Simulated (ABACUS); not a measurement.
# A series of single points on TiS

System: TiS (P-6m2, 2 atoms in the cell).
Method: Kohn-Sham DFT of a periodic cell, PBE, PseudoDojo NC SR 0.4.1 PBE standard, no spin polarisation (ABACUS 3.10.1).

The 7 runs differ only in the geometry, by an even scaling of the cell at fixed fractional positions. The structure derives from a Materials Project entry.

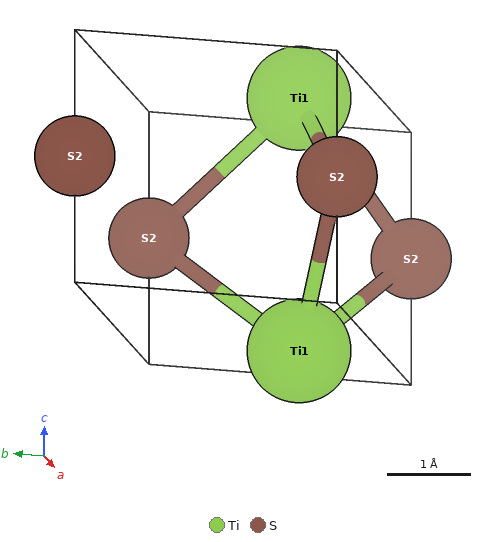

Figure 1. The structure of run 4 (ball-and-stick view of the cell of the calculation, seen at an oblique angle; atoms are numbered from 1 in the order of the input).

**The input of run 4**
```
INPUT_PARAMETERS
suffix              TiS
calculation         scf
basis_type          pw
pseudo_dir          ./
symmetry            1
dft_functional      pbe
ecutwfc             84
pseudo_rcut         10
nspin               1
nbands              13
ks_solver           dav
smearing_method     fd
smearing_sigma      0.00367493
scf_thr             1e-08
scf_nmax            100
mixing_type         broyden
mixing_beta         0.7
cal_force           1
cal_stress          1
kpar                4
```

**File STRU of run 4**
```
ATOMIC_SPECIES
Ti 47.8670 Ti.upf
S 32.0600 S.upf

LATTICE_CONSTANT
1.8897261246

LATTICE_VECTORS
3.2671707815 0.0000000000 0.0000000000
-1.6335853908 2.8294528953 0.0000000000
0.0000000000 0.0000000000 3.2170621100

ATOMIC_POSITIONS
Direct

Ti
0.0
1
0.6666666667 0.3333333333 0.0000000000 1 1 1

S
0.0
1
0.0000000000 0.0000000000 0.5000000000 1 1 1
```

**File KPT of run 4**
```
K_POINTS
0
Gamma
9 9 8 0 0 0
```

Command:
```bash
OMP_NUM_THREADS=1 mpirun -np 4 abacus > log
```

Run 2 differs from it as follows:
```diff
-3.2671707815 0.0000000000 0.0000000000
--1.6335853908 2.8294528953 0.0000000000
-0.0000000000 0.0000000000 3.2170621100
+3.2230144121 0.0000000000 0.0000000000
+-1.6115072061 2.7912123577 0.0000000000
+0.0000000000 0.0000000000 3.1735829678
```

**Results, with one run withheld**

```csv
run,volume per atom (Å³),"free energy per atom, from the lowest run given (meV)",pressure (GPa)
1,13.978,27.77,10.33
2,14.275,?,?
3,14.572,3.09,3.19
4,14.870,0.00,0.16
5,15.167,2.25,−2.56
6,15.465,9.28,−5.00
7,15.762,20.60,−7.19
```

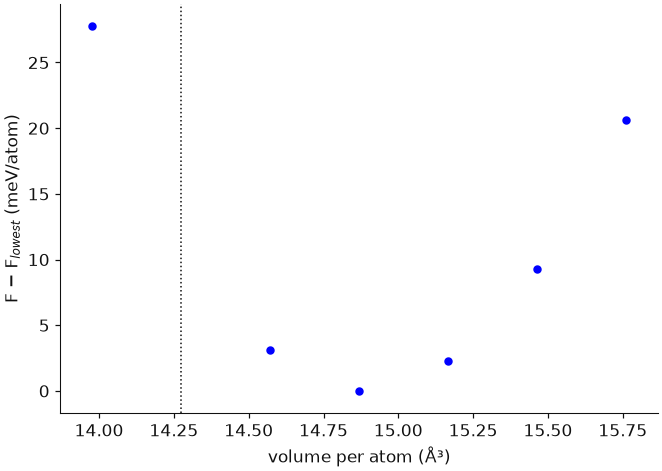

Figure 2. Free energy per atom of the runs given; the dotted line marks run 2.

Fit the runs given and predict run 2.

A cubic polynomial in V^(−2/3) (the Birch–Murnaghan form), fitted to the 6 runs given, misses them by at most 0.01 meV per atom. With x = V^(−2/3) − 0.16478 Å⁻², it reads F = 0.10402 − 500.86 x + 5.4546e+05 x² + 7.5744e+05 x³ (meV per atom). At run 2 it gives 12.12 meV per atom, and the run itself gives 12.12. The slope of the fit gives a pressure −dF/dV of 6.59 GPa there, and the run prints 6.57 GPa. The fit has its minimum at 14.888 Å³ per atom, where V d²F/dV² gives 143 GPa. Cell shape and fractional positions are held, so this is the stiffness under even scaling; the relaxed bulk modulus wasn't computed.

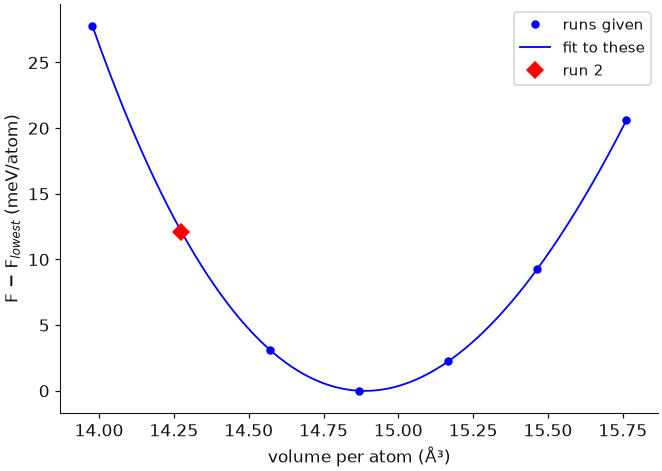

Figure 3. The fit and the withheld run.

**Some lines of the output (run 2)**
```
[...]
                          Volume (Bohr^3) = 192.664
                             Volume (A^3) = 28.5499
 E_Fermi        1.0758435457         14.6376023786
 E_Fermi        1.0164569719         13.8296065901
 E_Fermi        1.0535219889         14.3339020176
 E_Fermi        1.0493254185         14.2768047484
 E_Fermi        1.0492228384         14.2754090740
 E_Fermi        1.0493800695         14.2775483128
 E_KS(sigma->0) -141.0011751364      -1918.4194065506
 E_Fermi        1.0493624931         14.2773091731
 final etot is -1918.4207308 eV
 EFERMI = 14.277309173 eV
 TOTAL-PRESSURE: 65.714639 KBAR
 !FINAL_ETOT_IS -1918.4207307685142041 eV
```

Timing: 7 timed runs behind this (PBE equation of state; inputs of 2 atoms) took 7.5 to 13 s of wall time each (median 11 s), on 4 MPI ranks of Intel Xeon Platinum 8488C (Sapphire Rapids). The hosts were shared, so the times are rough.
